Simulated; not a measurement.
## Electronic structure of BN in real space

```yaml
crystal:
  lattice:
    - [2.50399, 0.00000, 0.00000]
    - [-1.25200, 2.16852, 0.00000]
    - [-0.00038, -0.00022, 39.96720]
  atoms:
    - { symbol: B, position: [0.00000, 0.00000, 0.95832] }
    - { symbol: B, position: [0.33333, 0.66667, 0.62499] }
    - { symbol: B, position: [0.66667, 0.33333, 0.29165] }
    - { symbol: B, position: [0.99997, 0.99998, 0.79165] }
    - { symbol: B, position: [0.33330, 0.66665, 0.45832] }
    - { symbol: B, position: [0.66663, 0.33332, 0.12499] }
    - { symbol: B, position: [0.33328, 0.66664, 0.70832] }
    - { symbol: B, position: [0.66662, 0.33331, 0.37499] }
    - { symbol: B, position: [0.99995, 0.99997, 0.04165] }
    - { symbol: B, position: [0.33332, 0.66666, 0.87499] }
    - { symbol: B, position: [0.66665, 0.33332, 0.54165] }
    - { symbol: B, position: [0.99998, 0.99999, 0.20832] }
    - { symbol: N, position: [0.99995, 0.99998, 0.70832] }
    - { symbol: N, position: [0.33328, 0.66664, 0.37499] }
    - { symbol: N, position: [0.66662, 0.33331, 0.04165] }
    - { symbol: N, position: [0.99998, 0.99999, 0.87499] }
    - { symbol: N, position: [0.33332, 0.66666, 0.54165] }
    - { symbol: N, position: [0.66665, 0.33333, 0.20832] }
    - { symbol: N, position: [0.33333, 0.66667, 0.95832] }
    - { symbol: N, position: [0.66667, 0.33333, 0.62499] }
    - { symbol: N, position: [0.00000, 0.00000, 0.29165] }
    - { symbol: N, position: [0.33330, 0.66665, 0.79165] }
    - { symbol: N, position: [0.66663, 0.33332, 0.45832] }
    - { symbol: N, position: [0.99997, 0.99998, 0.12499] }
```

Space group R-3m (the run itself found C2/m).

All numbers below come from DFT PBE+D3(BJ), scalar-relativistic, plane waves, PAW.

The density is the valence pseudo-density of a PAW calculation; it isn't the true density close to the nuclei.

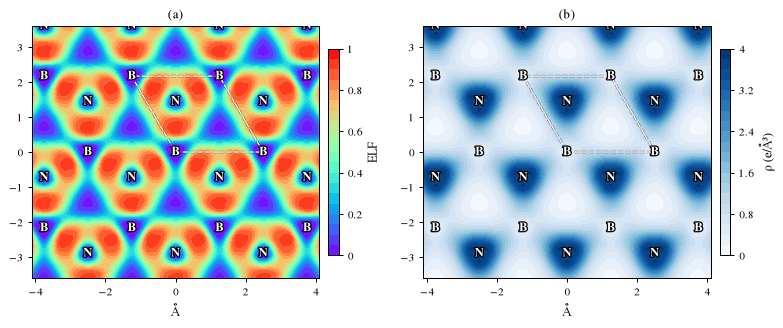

Figure 1. (a) electron localisation function; (b) valence charge density (pseudo) on the (001) plane of the conventional cell.

What do the fields say about this system?

The plane passes through B and N nuclei. B–N (1.45 Å): ρ at the midpoint is about 1.8 e/Å³; the ELF peaks at about 0.95 between the atoms, as expected for a polar covalent bond. Between the atoms the lowest density in this plane is 0.14 e/Å³.

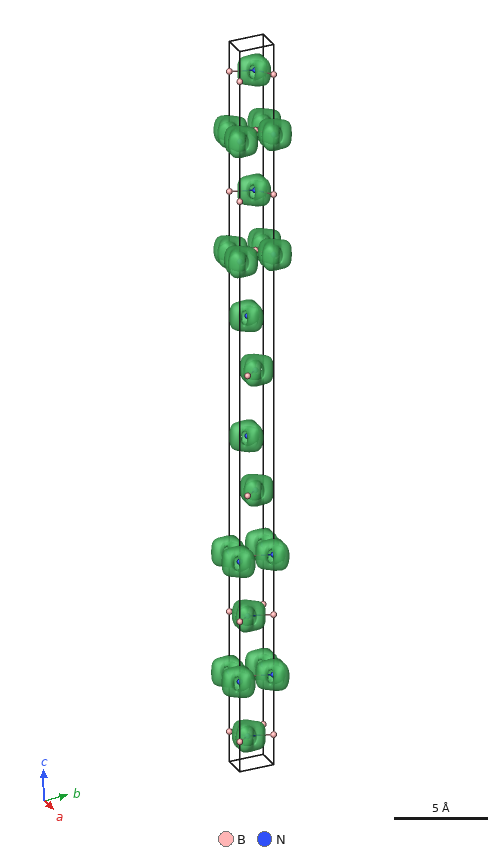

Figure 2. Isosurface of the ELF at 0.75 (green), seen slightly off an axis. Only the valence region is drawn (cores and ρ < 0.01 e/Å³ removed). Sticks mark near contacts.

What do the ELF domains correspond to?

At this value the surface marks out twelve regions on N in which the atom's valence shell and bonds are merged, counted in one cell of 24 atoms. Any copies at cell faces, edges or corners count once.

Does the calculation make it a metal, or give it a gap?

It is gapped, with a Kohn–Sham gap of 4.2 eV at the computed k-points (the band edges may lie off the mesh, which would make the gap smaller).

Time and hardware: the PBE+D3(BJ) single point behind this (8 atoms in its input) took 2.4 s of wall time on 2 threads of Intel Xeon Platinum 8488C (Sapphire Rapids), with a peak memory of 0.45 GiB. Launch command: `dft run input.yaml --threads 2 --pin off --max-ram 5120MiB --backend cpu --events-out ev --progress --plain --runs-dir out`. The host was shared with other jobs. The program was a development build.
